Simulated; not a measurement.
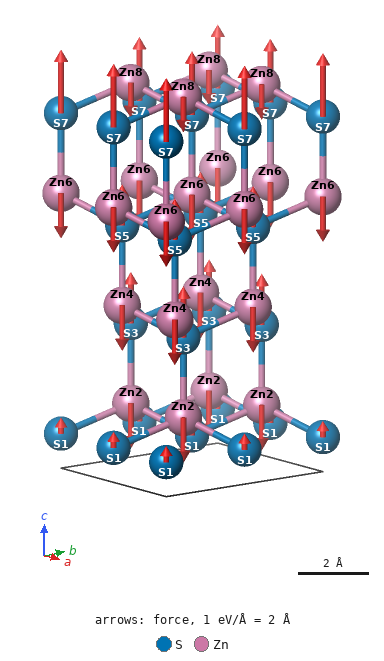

Starting geometry of a slab of composition ZnS (cut from the F-43m phase) with the computed forces as red arrows. Style: ball-and-stick. Shown: the 2 × 2 repeat of the cell, outlined in the plane, without the vacuum, slightly off an axis.

Case: (1 1 1) slab, atoms relaxed. The slab is the (1 1 1) face of ZnS.

Theory: DFT PBEsol, scalar-relativistic, plane waves, PAW. Set-up: plane-wave cutoff 420 eV; k-point mesh 9 × 9 × 1; occupations gaussian; smearing width 0.05 eV; no spin polarisation; dipole correction; atoms relaxed in a fixed cell; force threshold 0.02 eV/Å; at most 60 steps.

**What follows when this structure is relaxed?**

It isn't relaxed: the largest force vector, on S7, is 0.92 eV/Å. The atoms end up moving mostly along the starting forces (cosine between the two patterns 0.87). Zn8 moves most relative to the layer's centre: 0.31 Å along the normal (−c). By element the largest moves are Zn 0.31 Å, S 0.25 Å. The cell stays as it was. Some distances before and after: Zn6–S7 2.319 → 2.618 Å, Zn2–S3 2.319 → 2.567 Å, S7–Zn8 2.319 → 2.197 Å, S1–Zn2 2.319 → 2.264 Å. Among the angles between lasting bonds that change: Zn6–S7–Zn8 109.5° → 95.7°, Zn8–S7–Zn8 109.5° → 119.0°, S7–Zn8–S7 109.5° → 119.0°. After 7 geometry steps the energy has fallen by 0.290 eV per cell of the calculation. The largest force component goes from 0.92 to 0.0069 eV/Å.

Time and hardware: the PBEsol relaxation behind this (8 atoms in its input) took 2.9 min of wall time on one thread of Arm Neoverse V2, with a peak memory of 0.51 GiB. Command: `dft run input.yaml --threads 1 --pin off --max-ram 2560MiB --backend cpu --events-out ev --progress --plain --runs-dir out`. The host was shared, and the program was a development build.
